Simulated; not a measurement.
Consider MoS2.

Input

```
crystal:
  lattice:
    - [-3.1342106946, 0.0, 0.0]
    - [-1.5671053473, -2.7143060823, 0.0]
    - [0.0, 0.0, 17.8635570258]
  atoms:
    - { symbol: Mo, position: [0.6666666667, 0.6666666667, 0.3333333333] }
    - { symbol: Mo, position: [1.0, 0.0, 0.0] }
    - { symbol: Mo, position: [0.3333333333, 0.3333333333, 0.6666666667] }
    - { symbol: S, position: [0.6666666667, 0.6666666667, 0.0897089552] }
    - { symbol: S, position: [0.0, 1.0, 0.7563756219] }
    - { symbol: S, position: [0.3333333333, 0.3333333333, 0.4230422885] }
    - { symbol: S, position: [0.6666666667, 0.6666666667, 0.5769577115] }
    - { symbol: S, position: [1.0, 0.0, 0.2436243781] }
    - { symbol: S, position: [0.3333333333, 0.3333333333, 0.9102910448] }
basis:
  ecutwfc: 420
kpoints:
  mp_grid: { grid: [14, 14, 3] }
hamiltonian:
  xc: pbe
  dispersion: d3bj
scf:
  occupations: { method: gaussian, width: 0.15 }
output:
  forces: true
  stress: true
  eigenvalues: true
  write_density: true
  write_potential: true
  elf: true
  volumetric_format: npy
```

Launched as:

```sh
dft run input.yaml --threads 4 --pin off --max-ram 8192MiB --backend cpu --events-out ev --progress --plain --runs-dir out
```

Below, planes, directions and counts refer to the conventional cell (a = 3.13 Å, b = 3.13 Å, c = 17.86 Å, α = 90.00°, β = 90.00°, γ = 120.00°).

Space group R-3m; computed without spin polarisation.

All numbers below come from DFT PBE+D3(BJ), scalar-relativistic, plane waves, PAW.

**Predict the valence pseudo-density and electron localisation function between the atoms.**

Mo–S (2.42 Å): ρ at the midpoint is about 0.56 e/Å³; the ELF peaks at about 0.85 in the valence shell of S, 0.8 Å from its nucleus, and is about 0.40 at the midpoint.

**Metal or insulator at this level of theory?**

It has no gap at the Fermi level in this calculation; for some compounds with open d or f shells that is a failure of the functional, or of the magnetic order tried, and not a property.

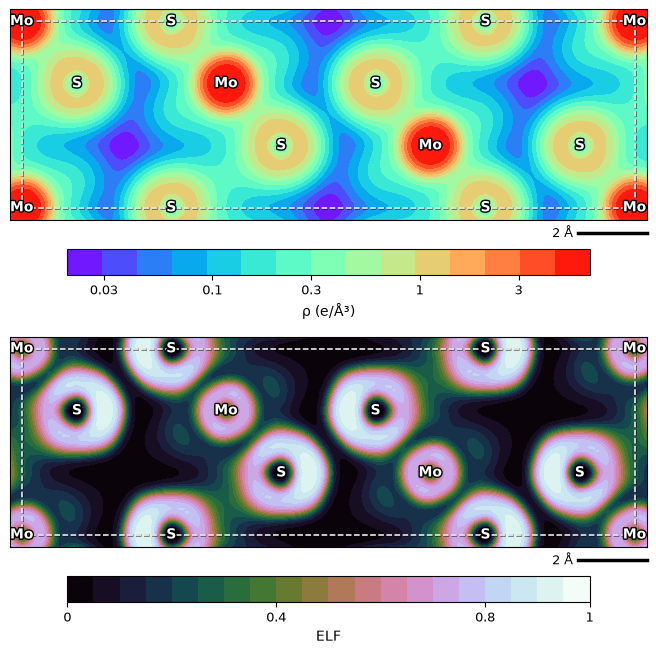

Computed valence pseudo-density and electron localisation function on the (110) plane of the conventional cell, in this order. 

Timing: the PBE+D3(BJ) single point behind this (9 atoms in its input) took 9.9 s of wall time on 4 threads of Intel Xeon at 2.7 GHz, with a peak memory of 0.74 GiB. The host was shared, and the program was a development build.
